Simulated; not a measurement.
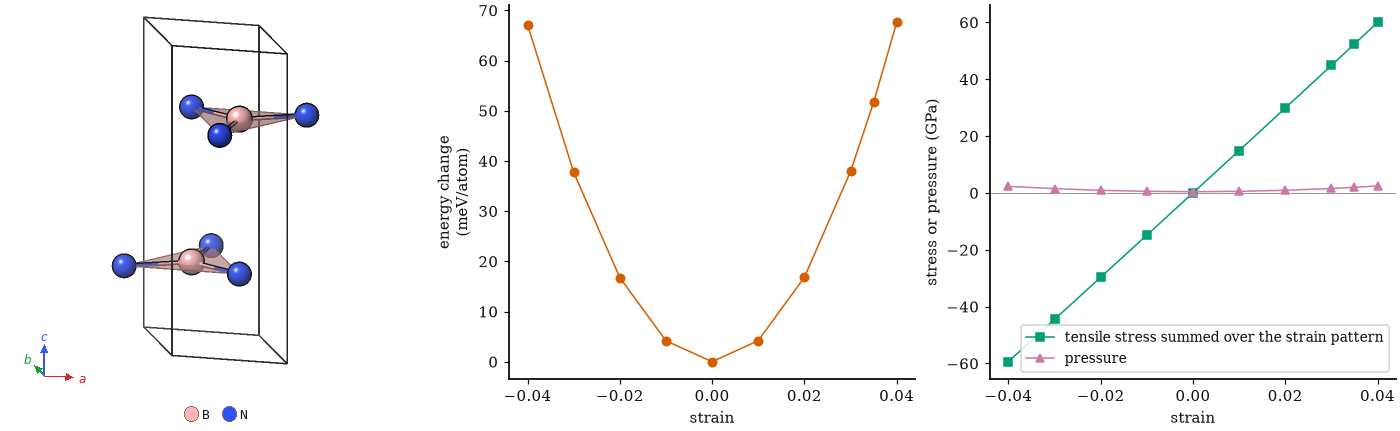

**Figure.** Energy change, tensile stress summed over the strain pattern and pressure against strain for BN, space group P6_3/mmc (No. 194). The cell is drawn beside the plot.

The energy rises on both sides of the starting structure, which is therefore the lowest of these points. The energy change is 67.14 meV/atom at strain −0.040 and 67.59 meV/atom at 0.040; the lowest computed point is at strain 0.000 (0.00 meV/atom), in a single well. The tensile stress summed over the strain pattern rises from −59 GPa at strain −0.040 to 60 GPa at 0.040, and changes sign near 0.000. The pressure goes from 2.307 GPa at strain −0.040 to 2.443 GPa at 0.040, not monotonically, with a low of 0.432 GPa at 0.000. The slope of tensile stress is 1490 GPa.

How it was computed, with an electronic-structure code: homogeneous strain of a crystal along one Voigt pattern with engineering shear, fractional coordinates fixed, by plane-wave density functional theory with PAW datasets, free energies less that of the undisturbed cell, pressure positive in compression; scalar-relativistic. Level: PBEsol, no spin polarisation.

wave cutoff 420 eV; k mesh 12×12×4; occupations Gaussian; smearing width 0.05 eV; k shift (0, 0, 0) (mesh steps); start as given; strain pattern (1, -1, 0, 0, 0, 0) (xx yy zz yz xz xy with engineering shear).

Starting cell:
```xyz
4
Lattice="2.5040 0.0000 0.0000 -1.2520 2.1685 0.0000 0.0000 0.0000 6.6612" Properties=species:S:1:pos:R:3 pbc="T T T"
B     0.0000    1.4457    1.6653
B     1.2520    0.7228    4.9959
N     0.0000    1.4457    4.9959
N     1.2520    0.7228    1.6653
```

Limits of the calculation: reference crystal is not relaxed.

Cost: 10 of the runs behind this (PBEsol single point; inputs of 4 atoms) needed 1.2 to 3.4 s of wall time each (median 2.3 s), on one thread (processor not recorded). Launch command: `dft run input.yaml --threads 1 --pin off --max-ram 1228MiB --backend cpu --events-out ev --progress --plain --runs-dir out`. The program was a development build.
